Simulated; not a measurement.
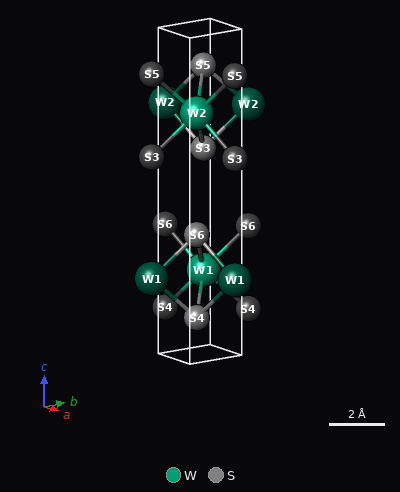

*The starting structure (ball-and-stick view of the cell of the calculation, seen slightly off an axis; neighbours outside the cell are drawn fainter; atoms are numbered from 1 in the order of the input). An atom can appear more than once, as a periodic image.*

Near neighbours in the periodic cell (some may lie outside the picture): W has 6 S at 2.35 Å; S has 3 W at 2.35 Å.

# Geometry relaxation, with input and output: WS₂ (part 1 of 2)

WS₂ (P6₃/mmc, 6 atoms in the cell), computed with DFT PBE, scalar-relativistic, plane waves, PAW, no spin polarisation.

The structure derives from a Materials Project entry. It belongs to a series of runs on one base structure; here: relaxed at 8 GPa. Figures and captions count atoms from 1; the log counts them from 0 in places.

### The program's output
```
Engine: dft, aarch64-unknown-linux-gnu
Pseudopotentials: kind: paw
Pseudopotential: W, paw, valence charge 14, recommended cutoff 420 eV (normal), W.paw
Pseudopotential: S, paw, valence charge 6, recommended cutoff 420 eV (normal), S.paw
Functional definition: PBE
  parameter kappa = 0.804
  parameter beta = 0.06672455060314922
  exchange = pbe_x(kappa = kappa, mu = beta*pi^2/3)
  correlation = pbe_c(beta = beta)
Crystal: 6 atoms, lattice volume = 99.081 Å³
Basis set: ecut = 420 eV, 1925 PW (Γ), exchange–correlation on 48×48×162 points (8 copies of the dense FFT grid, shifted against one another)
Bands: 32, of which v1, the nominal top of the filled ones, is band 26 counted from 1 (25 counted from 0)
Symmetry: 24 space group operations
Space group: P63/mmc (ITA 194), of the structure as read, at distance tolerance 4.6e-5 Å
k-points: 57 of 576
Non-local potential: W, projectors of the file, l = 0: 3, l = 1: 2, l = 2: 2, l = 3: 1
Non-local potential: S, projectors of the file, l = 0: 2, l = 1: 2, l = 2: 2
PAW form: soft (Blöchl's): semilocal exchange-correlation on the pseudo side does not see the compensation charge
PAW one-centre angular grid: W, 590 points (default); XC on 64 Gauss nodes
PAW one-centre angular grid: S, 110 points (default); XC on 64 Gauss nodes
Initial density: superposition of atomic densities (neutral atoms: chi_scale 0, normalization atom), corrected by the library's trained network
Initial wavefunctions: pseudopotential atomic-orbital guess
Functional: x = pbe(κ = 0.804, μ = 0.2195149727645171), c = pbe(β = 0.06672455060314922)
SCF iter   1: F=—  HF=-24382.225500 eV  |F-HF|=—  |Δ(HF+E_count)|=         —  Δρ=6.01e-3  dr2=1.79e-2  ethr=1.77e-3  ⟨swp⟩=7.1  Hψ=8889  notcnv=0
preconditioner: auto → Resta (q_TF=auto, 2.450 Å⁻¹)  ε∞=7.3  [insulator: Δε(μ)=0.910 eV  Ē_g=8.902 eV  σ=0.020 eV  W_gap=1.00  n_scr=26 (ndim 8)  ℏωp=22.4 eV  f_vac=0.011  D(μ)=0.00/eV (n_scr^D=0)  ε∞_Penn≈7.3]
SCF iter   2: F=—  HF=-24382.227188 eV  |F-HF|=—  |Δ(HF+E_count)|=   1.69e-3  Δρ=3.24e-3  dr2=3.68e-3  ethr=3.44e-5  ⟨swp⟩=2.2  Hψ=3246  notcnv=0  defer=83
SCF iter   3: F=—  HF=-24382.231233 eV  |F-HF|=—  |Δ(HF+E_count)|=   4.04e-3  Δρ=9.34e-4  dr2=4.38e-4  ethr=7.07e-6  ⟨swp⟩=2.0  Hψ=2783  notcnv=0  defer=83
SCF iter   4: F=—  HF=-24382.231528 eV  |F-HF|=—  |Δ(HF+E_count)|=   2.94e-4  Δρ=1.18e-4  dr2=2.27e-5  ethr=8.43e-7  ⟨swp⟩=2.0  Hψ=2653  notcnv=0  defer=83
SCF iter   5: F=—  HF=-24382.231556 eV  |F-HF|=—  |Δ(HF+E_count)|=   2.87e-5  Δρ=4.12e-5  dr2=1.87e-6  ethr=4.37e-8  ⟨swp⟩=2.0  Hψ=2414  notcnv=0  defer=83
SCF iter   6: F=-24382.231557 eV  HF=-24382.231557 eV  |F-HF|=6.29e-8  |Δ(HF+E_count)|=   8.36e-7  Δρ=8.43e-6  dr2=8.32e-8  ethr=1.92e-10  ⟨swp⟩=12.2  Hψ=14705  notcnv=0
SCF 1 converged in 6 iterations: F = -24382.231557 eV  dr2 = 8.32e-8
  greatest PAW one-centre occupation: 1.000 electrons in one spin orbital (limit 2), on the W atom at site 1 (counted from 0), in its partial waves of l = 0
relax step   1: F+E_penalty+E_count = -24382.23155714 eV  Δ(F+E_penalty+E_count) = +0.000e0 eV  max|allowed force component| = 1.564e0 eV/Å  Δτ_max = 0.0000 Å  P = +19.037 GPa  Ω = 99.081 Å³  (6 SCF iters, dr2 threshold 1.00e-7 eV, accepted)
Crystal: 6 atoms, lattice volume = 97.765 Å³
Basis set: ecut = 420 eV, 1899 PW (Γ), exchange–correlation on 48×48×162 points (8 copies of the dense FFT grid, shifted against one another)
Initial density: handed on by an earlier stage of this run
Initial wavefunctions: those handed on with the density
iter 1 solved again at ethr=2.87e-4 eV; its pass at ethr=3.10e-3 eV (dr2=1.49e-1 eV) is discarded
SCF iter   1: F=—  HF=-24382.417193 eV  |F-HF|=—  |Δ(HF+E_count)|=         —  Δρ=1.11e-2  dr2=1.47e-1  ethr=2.87e-4  ⟨swp⟩=1.1  Hψ=11675  notcnv=0
preconditioner: auto → Resta (q_TF=auto, 2.456 Å⁻¹)  ε∞=7.8  [insulator: Δε(μ)=0.527 eV  Ē_g=8.613 eV  σ=0.020 eV  W_gap=1.00  n_scr=26 (ndim 8)  ℏωp=22.5 eV  f_vac=0.000  D(μ)=0.00/eV (n_scr^D=0)  ε∞_Penn≈7.8]
SCF iter   2: F=—  HF=-24382.394057 eV  |F-HF|=—  |Δ(HF+E_count)|=   2.31e-2  Δρ=5.25e-3  dr2=1.75e-2  ethr=2.83e-4  ⟨swp⟩=2.4  Hψ=2700  notcnv=0  defer=1
SCF iter   3: F=—  HF=-24382.390801 eV  |F-HF|=—  |Δ(HF+E_count)|=   3.26e-3  Δρ=2.32e-3  dr2=3.80e-3  ethr=3.37e-5  ⟨swp⟩=2.8  Hψ=3003  notcnv=0  defer=1
SCF iter   4: F=—  HF=-24382.390470 eV  |F-HF|=—  |Δ(HF+E_count)|=   3.31e-4  Δρ=3.04e-4  dr2=1.30e-4  ethr=7.30e-6  ⟨swp⟩=2.0  Hψ=2796  notcnv=0  defer=1
SCF iter   5: F=—  HF=-24382.390545 eV  |F-HF|=—  |Δ(HF+E_count)|=   7.49e-5  Δρ=6.23e-5  dr2=4.78e-6  ethr=2.50e-7  ⟨swp⟩=2.0  Hψ=2663  notcnv=0  defer=1
SCF iter   6: F=-24382.390551 eV  HF=-24382.390550 eV  |F-HF|=2.98e-7  |Δ(HF+E_count)|=   5.84e-6  Δρ=1.29e-5  dr2=1.77e-7  ethr=1.15e-9  ⟨swp⟩=12.4  Hψ=15255  notcnv=0
the search or the solves at the SCF's close seem to have found levels that the self-consistency loop had missed (the run counts 2). By its estimate they hold under 1e-12 electrons; where the run keeps them, the occupations were computed again with them
SCF 2 converged in 6 iterations: F = -24382.390551 eV  dr2 = 1.77e-7
relax step   2: F+E_penalty+E_count = -24382.39055066 eV  Δ(F+E_penalty+E_count) = -1.590e-1 eV  max|allowed force component| = 3.998e-1 eV/Å  Δτ_max = 0.1338 Å  P = +6.989 GPa  Ω = 97.765 Å³  energy of the carried Pulay correction = +2.831e-4 eV  (6 SCF iters, dr2 threshold 6.00e-7 eV, accepted)
Crystal: 6 atoms, lattice volume = 99.818 Å³
Basis set: ecut = 420 eV, 1923 PW (Γ), exchange–correlation on 48×48×162 points (8 copies of the dense FFT grid, shifted against one another)
iter 1 solved again at ethr=1.87e-5 eV; its pass at ethr=3.10e-3 eV (dr2=9.75e-3 eV) is discarded
SCF iter   1: F=—  HF=-24382.533701 eV  |F-HF|=—  |Δ(HF+E_count)|=         —  Δρ=3.74e-3  dr2=9.70e-3  ethr=1.87e-5  ⟨swp⟩=2.4  Hψ=11095  notcnv=0
preconditioner: auto → Resta (q_TF=auto, 2.447 Å⁻¹)  ε∞=7.8  [insulator: Δε(μ)=0.712 eV  Ē_g=8.573 eV  σ=0.020 eV  W_gap=1.00  n_scr=26 (ndim 8)  ℏωp=22.3 eV  f_vac=0.006  D(μ)=0.00/eV (n_scr^D=0)  ε∞_Penn≈7.8]
SCF iter   2: F=—  HF=-24382.532284 eV  |F-HF|=—  |Δ(HF+E_count)|=   1.42e-3  Δρ=1.96e-3  dr2=2.63e-3  ethr=1.87e-5  ⟨swp⟩=1.6  Hψ=1920  notcnv=0
SCF iter   3: F=—  HF=-24382.532072 eV  |F-HF|=—  |Δ(HF+E_count)|=   2.12e-4  Δρ=6.40e-4  dr2=5.44e-4  ethr=5.06e-6  ⟨swp⟩=2.2  Hψ=2626  notcnv=0
SCF iter   4: F=—  HF=-24382.532095 eV  |F-HF|=—  |Δ(HF+E_count)|=   2.26e-5  Δρ=1.82e-4  dr2=4.59e-5  ethr=1.05e-6  ⟨swp⟩=2.4  Hψ=2620  notcnv=0
SCF iter   5: F=—  HF=-24382.532126 eV  |F-HF|=—  |Δ(HF+E_count)|=   3.12e-5  Δρ=3.57e-5  dr2=2.37e-6  ethr=8.84e-8  ⟨swp⟩=2.0  Hψ=2703  notcnv=0
SCF iter   6: F=-24382.532129 eV  HF=-24382.532129 eV  |F-HF|=7.42e-8  |Δ(HF+E_count)|=   2.94e-6  Δρ=6.74e-6  dr2=5.05e-8  ethr=1.15e-9  ⟨swp⟩=12.3  Hψ=14749  notcnv=0
SCF 3 converged in 6 iterations: F = -24382.532129 eV  dr2 = 5.05e-8
relax step   3: F+E_penalty+E_count = -24382.53212877 eV  Δ(F+E_penalty+E_count) = -1.416e-1 eV  max|allowed force component| = 1.080e-2 eV/Å  Δτ_max = 0.0498 Å  P = +7.656 GPa  Ω = 99.818 Å³  energy of the carried Pulay correction = -1.567e-4 eV  (6 SCF iters, dr2 threshold 6.00e-7 eV, accepted)
Crystal: 6 atoms, lattice volume = 99.558 Å³
iter 1 solved again at ethr=4.37e-7 eV; its pass at ethr=3.10e-3 eV (dr2=2.27e-4 eV) is discarded
SCF iter   1: F=—  HF=-24382.519478 eV  |F-HF|=—  |Δ(HF+E_count)|=         —  Δρ=2.16e-4  dr2=2.07e-4  ethr=4.37e-7  ⟨swp⟩=2.0  Hψ=9319  notcnv=0
preconditioner: auto → Resta (q_TF=auto, 2.448 Å⁻¹)  ε∞=7.7  [insulator: Δε(μ)=0.698 eV  Ē_g=8.595 eV  σ=0.020 eV  W_gap=1.00  n_scr=26 (ndim 8)  ℏωp=22.3 eV  f_vac=0.003  D(μ)=0.00/eV (n_scr^D=0)  ε∞_Penn≈7.7]
SCF iter   2: F=—  HF=-24382.519466 eV  |F-HF|=—  |Δ(HF+E_count)|=   1.20e-5  Δρ=1.09e-4  dr2=2.11e-5  ethr=3.97e-7  ⟨swp⟩=2.1  Hψ=2323  notcnv=0
SCF iter   3: F=—  HF=-24382.519461 eV  |F-HF|=—  |Δ(HF+E_count)|=   4.85e-6  Δρ=4.51e-5  dr2=6.47e-6  ethr=4.05e-8  ⟨swp⟩=2.3  Hψ=2622  notcnv=0
SCF iter   4: F=-24382.519460 eV  HF=-24382.519460 eV  |F-HF|=7.51e-8  |Δ(HF+E_count)|=   1.00e-6  Δρ=1.61e-5  dr2=3.18e-7  ethr=7.59e-10  ⟨swp⟩=9.4  Hψ=14762  notcnv=0
SCF 4 converged in 4 iterations: F = -24382.519460 eV  dr2 = 3.18e-7
relax step   4: F+E_penalty+E_count = -24382.51945973 eV  Δ(F+E_penalty+E_count) = +1.267e-2 eV  max|allowed force component| = 3.624e-3 eV/Å  Δτ_max = 0.0014 Å  P = +8.010 GPa  Ω = 99.558 Å³  energy of the carried Pulay correction = -1.016e-4 eV  (4 SCF iters, dr2 threshold 3.95e-7 eV, accepted)
Basis set: ecut = 420 eV, 1923 PW (Γ), exchange–correlation on 48×48×160 points (8 copies of the dense FFT grid, shifted against one another)
Initial wavefunctions: pseudopotential atomic-orbital guess (no wavefunctions were taken with the density)
iter 1 solved again at ethr=2.49e-7 eV; its pass at ethr=3.10e-3 eV (dr2=1.29e-4 eV) is discarded
SCF iter   1: F=—  HF=-24382.519590 eV  |F-HF|=—  |Δ(HF+E_count)|=         —  Δρ=9.03e-5  dr2=6.87e-7  ethr=2.49e-7  ⟨swp⟩=3.0  Hψ=13360  notcnv=0
preconditioner: auto → Resta (q_TF=auto, 2.448 Å⁻¹)  ε∞=7.7  [insulator: Δε(μ)=0.699 eV  Ē_g=8.596 eV  σ=0.020 eV  W_gap=1.00  n_scr=26 (ndim 8)  ℏωp=22.3 eV  f_vac=0.003  D(μ)=0.00/eV (n_scr^D=0)  ε∞_Penn≈7.7]
SCF iter   2: F=—  HF=-24382.519603 eV  |F-HF|=—  |Δ(HF+E_count)|=   1.32e-5  Δρ=4.67e-5  dr2=2.72e-7  ethr=1.32e-9  ⟨swp⟩=2.1  Hψ=2797  notcnv=0
SCF iter   3: F=—  HF=-24382.519611 eV  |F-HF|=—  |Δ(HF+E_count)|=   8.06e-6  Δρ=5.15e-6  dr2=3.92e-8  ethr=5.23e-10  ⟨swp⟩=2.1  Hψ=2632  notcnv=0
SCF iter   4: F=—  HF=-24382.519611 eV  |F-HF|=—  |Δ(HF+E_count)|=   2.01e-8  Δρ=3.07e-6  dr2=8.93e-9  ethr=7.54e-11  ⟨swp⟩=2.4  Hψ=2739  notcnv=0
SCF iter   5: F=—  HF=-24382.519611 eV  |F-HF|=—  |Δ(HF+E_count)|=   3.02e-8  Δρ=8.83e-7  dr2=7.28e-10  ethr=1.72e-11  ⟨swp⟩=2.0  Hψ=2671  notcnv=0
SCF iter   6: F=-24382.519611 eV  HF=-24382.519611 eV  |F-HF|=7.28e-11  |Δ(HF+E_count)|=   1.75e-9  Δρ=2.74e-7  dr2=6.20e-11  ethr=1.00e-12  ⟨swp⟩=7.0  Hψ=9417  notcnv=0
SCF 5 converged in 6 iterations: F = -24382.519611 eV  dr2 = 6.20e-11
relax step   5: F+E_penalty+E_count = -24382.51961091 eV  Δ(F+E_penalty+E_count) = -1.512e-4 eV  max|allowed force component| = 3.645e-3 eV/Å  Δτ_max = 0.0000 Å  P = +8.008 GPa  Ω = 99.558 Å³  stress off target by 6.41e-2 GPa  SCF on the basis re-selected at this cell (its energy is not comparable with the rows above)  (6 SCF iters)
```

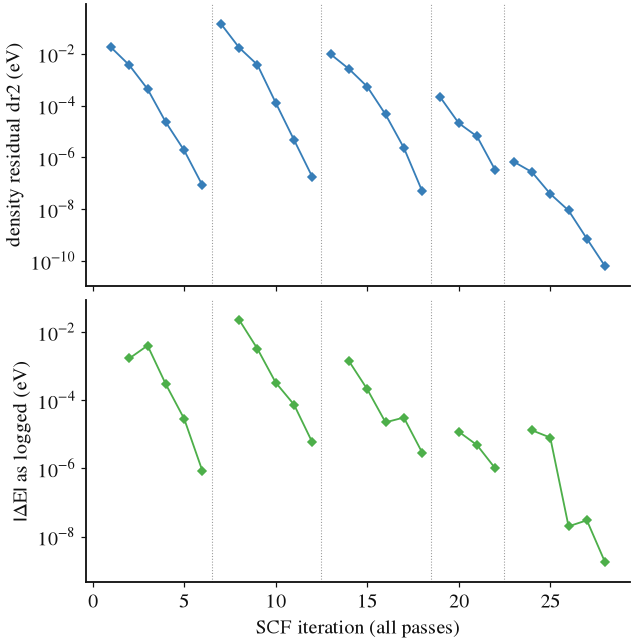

*Convergence of the self-consistent field: density residual dr2 and size of the energy change against the SCF iteration. The dotted lines part the SCF passes of the relaxation: geometry steps, rejected trials and re-solves on a re-selected basis.*

The 5 passes take 4 to 6 iterations each, 28 in all.

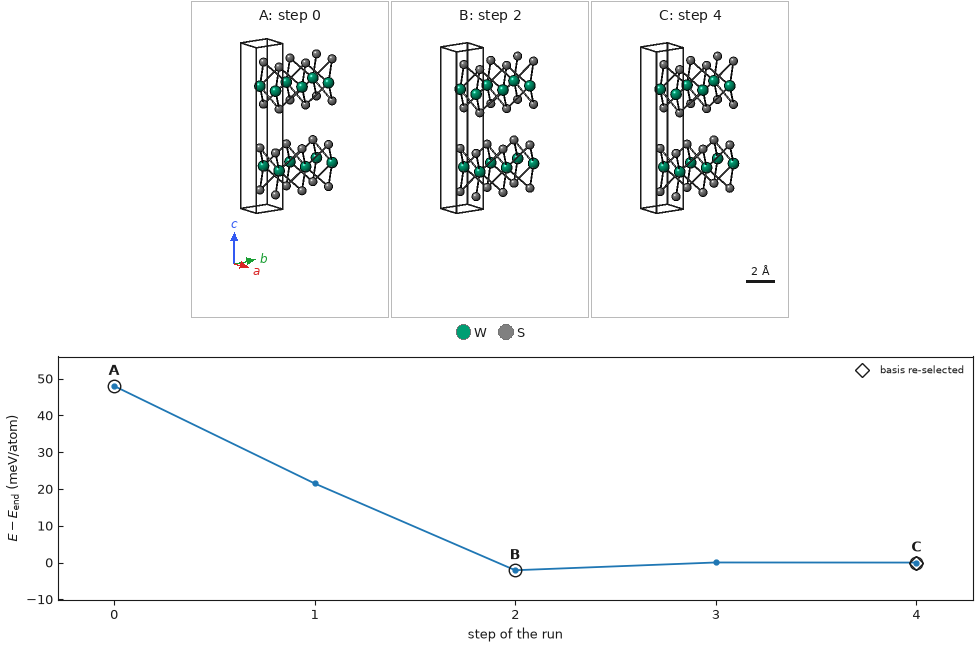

*Frames of the relaxation (ball-and-stick view of the cell of the calculation, repeated 2 × 3 × 1, seen slightly off an axis) above the curves, on which the letters mark them (the first geometry is step 0 here and step 1 in the log).*

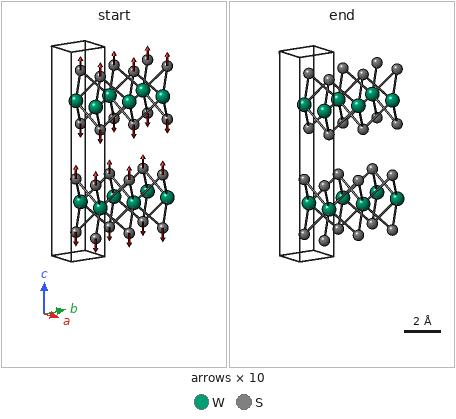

*Before (left) and after (right) the relaxation, at one scale (ball-and-stick view of the cell of the calculation, repeated 2 × 3 × 1, seen slightly off an axis). The red arrows give the displacements (without the part carried along by the change of the cell), magnified 10 times.*

The energy falls by 48.0 meV per atom in 3 geometry steps. The largest force component goes from 1.6 to 0.0036 eV/Å. Pressure: 19.04 GPa at the start and 8.01 GPa at the end. The largest moves relative to the cell, 0.083 Å, are those of S3, S4, S5 and S6. W stays in place. Cell: a = b 3.079 → 3.126 Å (+1.5 %), c 12.065 → 11.766 Å (−2.5 %). Volume +0.5 %. Among the contacts that change: W1–S4 2.347 → 2.397 Å. The space group stays P6_3/mmc (No. 194). A last SCF at the same geometry on a re-selected plane-wave basis shifts the energy by next to nothing (0.0 meV per atom). (Atoms are counted from 1 in the order of the input.)

Timing: the run behind this (6 atoms in its input) took 48 s on one thread of Arm Neoverse V2, with a peak memory of 0.45 GiB. The command was `dft run input.yaml --threads 1 --pin off --max-ram 2560MiB --backend cpu --events-out ev --progress --plain --runs-dir out`. The host was shared, and the program was a development build.
